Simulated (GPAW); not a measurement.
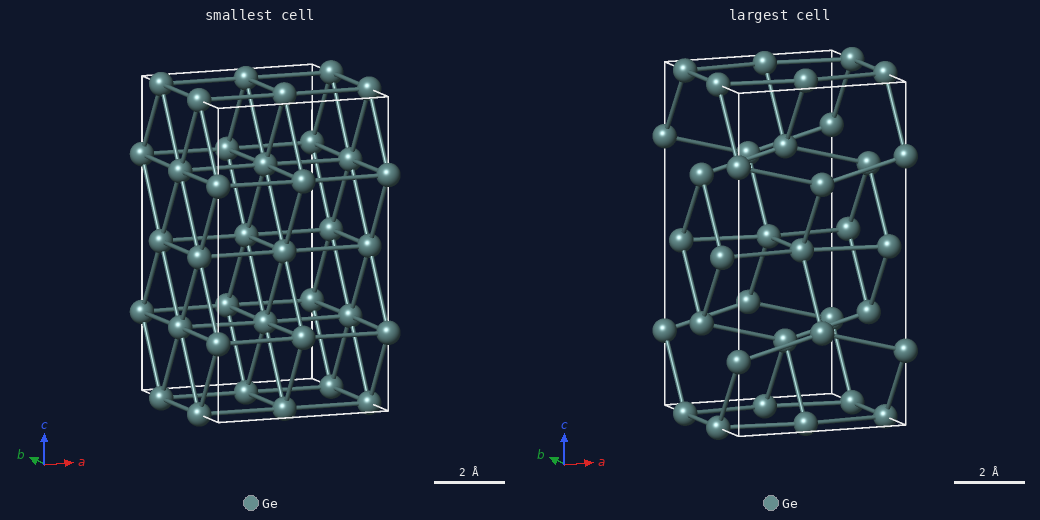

Ge, space group Fmmm (No. 69), relaxed (cell and atoms, zero pressure) with four choices of dispersion term on top of PBEsol; the smallest and the largest of the relaxed conventional cells are drawn to one scale (sticks follow a distance rule). The start was a structure listed in the Materials Project. This isn't the form of Ge at room conditions, which is diamond.

Alike in all runs: GPAW 26.7.0; functional PBEsol; potentials PAW data sets generated in the run's folder for this functional; cutoff 600 eV; k mesh 5 × 5 × 5 on the run's cell of 4 atoms; occupations fermi-dirac, width 0.05 eV; no spin polarisation; no spin-orbit coupling. All runs are metallic.

```tsv
level	volume (Å³/atom)	a (Å)	b (Å)	c (Å)
D3(BJ)-ATM	17.76	5.199	5.592	9.776
none	18.38	5.160	5.709	9.986
D3	18.15	5.151	5.686	9.913
D3(BJ)	?	?	?	?
```

Fill in the row of D3(BJ).

Volume 17.67 Å³/atom; a 5.254 Å; b 5.886 Å; c 9.145 Å. That is the smallest volume of all.

Order the levels by the relaxed volume, smallest first.

D3(BJ) (17.67 Å³/atom), D3(BJ)-ATM (17.76 Å³/atom), D3 (18.15 Å³/atom), none (18.38 Å³/atom). Rows within a few tenths of a per cent can't be told apart.

Caveat: the grids may change between steps; pairwise dispersion terms can overbind metals strongly.

Time and hardware: 4 timed runs behind this (inputs of 4 atoms) took 4.5 to 12 min of wall time each, on one thread of Arm Neoverse V1. Among them: PBEsol cell relaxation, 4.5 min; PBEsol+D3 cell relaxation, 6.2 min; PBEsol+D3(BJ) cell relaxation, 12 min. Each time covers all that its run computed. The hosts were shared, so the times are rough.
